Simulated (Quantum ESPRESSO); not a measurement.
**A series of single points on TiPd**

System: TiPd (Pm-3m, 2 atoms in the cell).
Method: Kohn-Sham DFT of a periodic cell, PBE, SSSP 1.3 efficiency PBE, no spin polarisation (Quantum ESPRESSO 7.5).

The 7 runs differ only in the geometry, by an even scaling of the cell at fixed fractional positions. The structure derives from an entry of the Crystallography Open Database.

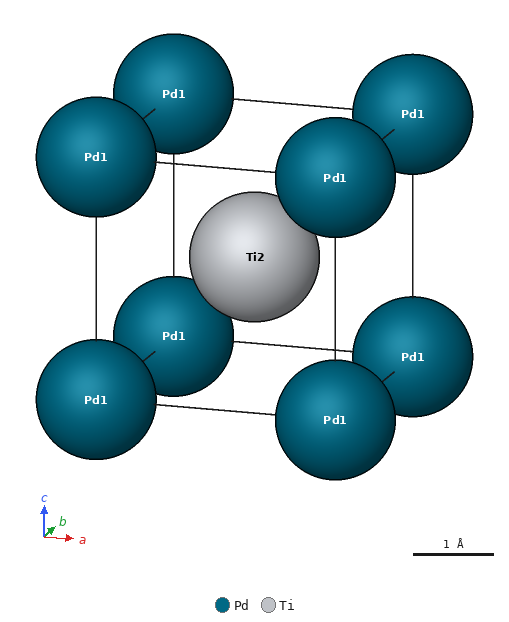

Figure 1. The structure of run 4 (spheres-only view of the cell of the calculation, seen slightly off an axis; atoms are numbered from 1 in the order of the input).

**Input of run 4**
```
&CONTROL
  calculation = 'scf'
  prefix = 'pwscf'
  outdir = './tmp'
  pseudo_dir = './pseudo'
  tprnfor = .true.
  tstress = .true.
  disk_io = 'nowf'
/
&SYSTEM
  ibrav = 0
  nat = 2
  ntyp = 2
  ecutwfc = 60
  ecutrho = 440
  nbnd = 22
  occupations = 'smearing'
  smearing = 'fd'
  degauss = 0.00367493
/
&ELECTRONS
  conv_thr = 4d-10
  electron_maxstep = 120
  mixing_beta = 0.5
/
ATOMIC_SPECIES
Pd   106.4200 Pd_ONCV_PBE-1.0.oncvpsp.upf
Ti    47.8670 ti_pbe_v1.4.uspp.F.UPF
CELL_PARAMETERS angstrom
   3.1800000000    0.0000000000    0.0000000000
   0.0000000000    3.1800000000    0.0000000000
   0.0000000000    0.0000000000    3.1800000000
ATOMIC_POSITIONS crystal
Pd     0.0000000000    0.0000000000    0.0000000000
Ti     0.5000000000    0.5000000000    0.5000000000
K_POINTS automatic
8 8 8 0 0 0
```

Command:
```bash
OMP_NUM_THREADS=1 pw.x -in pw.in > pw.out
```

Run 2 differs from it as follows:
```diff
-   3.1800000000    0.0000000000    0.0000000000
-   0.0000000000    3.1800000000    0.0000000000
-   0.0000000000    0.0000000000    3.1800000000
+   3.1370217585    0.0000000000    0.0000000000
+   0.0000000000    3.1370217585    0.0000000000
+   0.0000000000    0.0000000000    3.1370217585
```

**Results, with one run withheld**

```tsv
run	volume per atom (Å³)	free energy per atom, from the lowest run given (meV)	pressure (GPa)
1	15.114	27.19	10.07
2	15.436	?	?
3	15.757	2.06	2.56
4	16.079	0.00	−0.62
5	16.400	3.97	−3.45
6	16.722	13.33	−5.99
7	17.043	27.49	−8.25
```

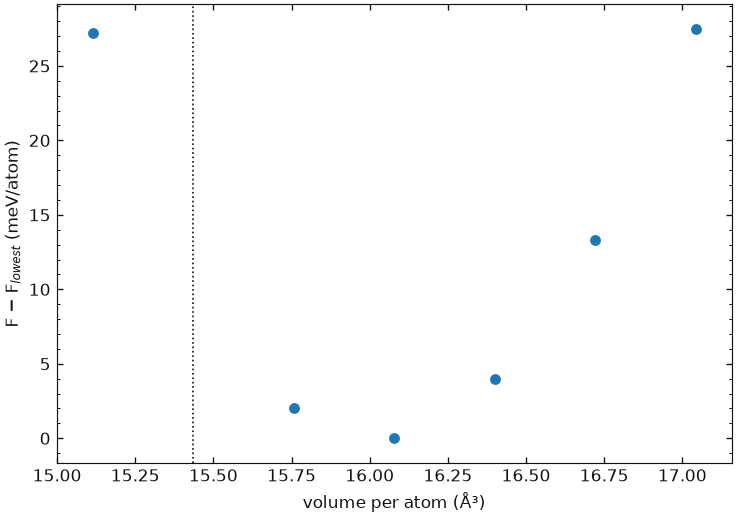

Figure 2. Free energy per atom of the runs given; the dotted line marks run 2.

What should run 2 give?

A cubic polynomial in V^(−2/3) (the Birch–Murnaghan form), fitted to the 6 runs given, misses them by at most 0.01 meV per atom. With x = V^(−2/3) − 0.15642 Å⁻², it reads F = 0.49801 − 1277.5 x + 6.8906e+05 x² + 1.2462e+06 x³ (meV per atom). At run 2 it gives 10.84 meV per atom, and the run itself gives 10.85. The slope of the fit gives a pressure −dF/dV of 6.19 GPa there, and the run prints 6.10 GPa. The two needn't agree exactly: the fit is approximate, and the printed stress carries an error of its own. The fit has its minimum at 16.022 Å³ per atom, where V d²F/dV² gives 152 GPa: the bulk modulus at this level, since symmetry fixes the shape and the positions.

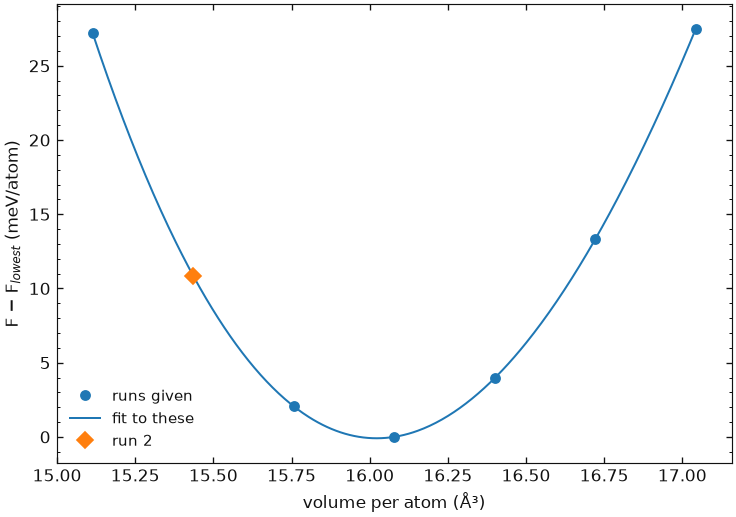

Figure 3. The fit and the withheld run.

**Some lines of the output (run 2)**
```
[...]
     total energy              =    -372.51676114 Ry
     total energy              =    -372.52431558 Ry
     total energy              =    -372.52378277 Ry
     total energy              =    -372.52461126 Ry
     total energy              =    -372.52462694 Ry
     total energy              =    -372.52461574 Ry
     total energy              =    -372.52462048 Ry
     total energy              =    -372.52462081 Ry
     total energy              =    -372.52462079 Ry
     the Fermi energy is    17.9557 ev
!    total energy              =    -372.52462081 Ry
     The total energy is F=E-TS. E is the sum of the following terms:
     Computing stress (Cartesian axis) and pressure
          total   stress  (Ry/bohr**3)                   (kbar)     P=       61.02
```

Notes on the run: negative rho.

Cost: 7 timed runs behind this (PBE single point; inputs of 2 atoms) needed 29 to 35 s of wall time each (median 30 s), on one thread of Arm Neoverse V1. The hosts were shared with other jobs.
